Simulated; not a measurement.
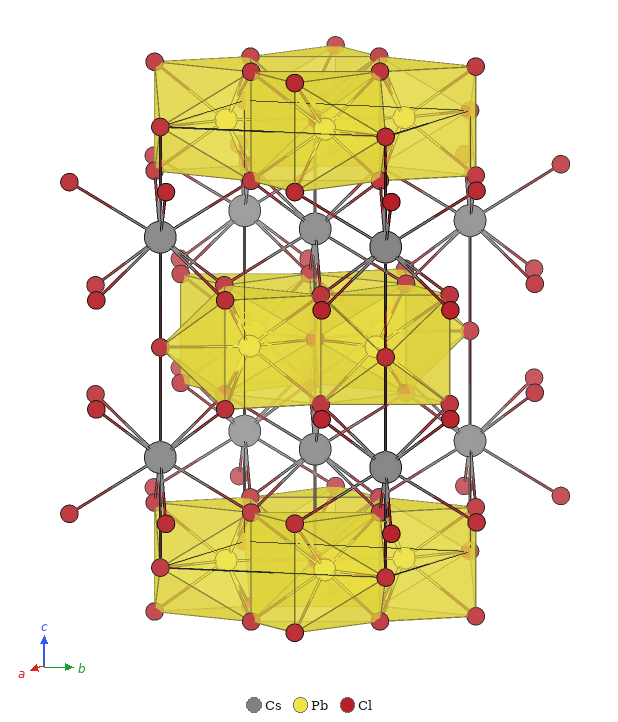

An orthographic polyhedral view of the structure, slightly off an axis. Thin lines show the conventional unit cell, with boundary atoms drawn in all their periodic places. Some atoms of the next cells are drawn as well.

CsPb2Cl5, space group I4/mcm (No. 140), a = 8.145 Å, b = 8.145 Å, c = 15.021 Å, α = 90.00°, β = 90.00°, γ = 90.00°. The structure was taken from a structure listed in the Materials Project. Earlier steps of the study may have refined or changed the cell and positions. It went into a calculation with the program.

This one geometry was computed with an electronic-structure code (DFT, plane waves, PAW) at five levels of theory: PBE with spin-orbit coupling, PBE, r2SCAN, HSE06 and PBE0. It was relaxed beforehand with r2SCAN.

How does the band gap change with the level of theory?

PBE with spin-orbit coupling: a gap of 3.13 eV, indirect; PBE: a gap of 3.83 eV, indirect; r2SCAN: a gap of 4.26 eV, indirect; HSE06: a gap of 4.82 eV, indirect; PBE0: a gap of 5.52 eV, indirect.

Collect the results in a table.

| level | cutoff (eV) | k-mesh of the run's cell | gap (eV) | pressure (GPa) |
| --- | --- | --- | --- | --- |
| PBE with spin-orbit coupling | 420 | 4×4×4 | 3.13 | 0.9 |
| PBE | 420 | 4×4×4 | 3.83 | 1.0 |
| r2SCAN | 500 | 4×4×4 | 4.26 | 0.0 |
| HSE06 | 420 | 4×4×4 | 4.82 | 0.3 |
| PBE0 | 420 | 4×4×4 | 5.52 | 0.2 |

Gaps are taken on the k-mesh, the band path or extra points of each run.

Time and hardware: 5 timed runs behind this (inputs of 16 atoms) took 9.3 s to 6.7 min of wall time each (median 14 s), on one NVIDIA H100 GPU, with 2 threads of AMD EPYC 7R13 (Zen 3). For example: PBE band structure, 9.3 s; r2SCAN single point, 14 s; PBE0 single point, 6.2 min; HSE06 single point, 6.7 min. This isn't a like-for-like benchmark. The hosts were shared, so the times are rough. The program was a development build.
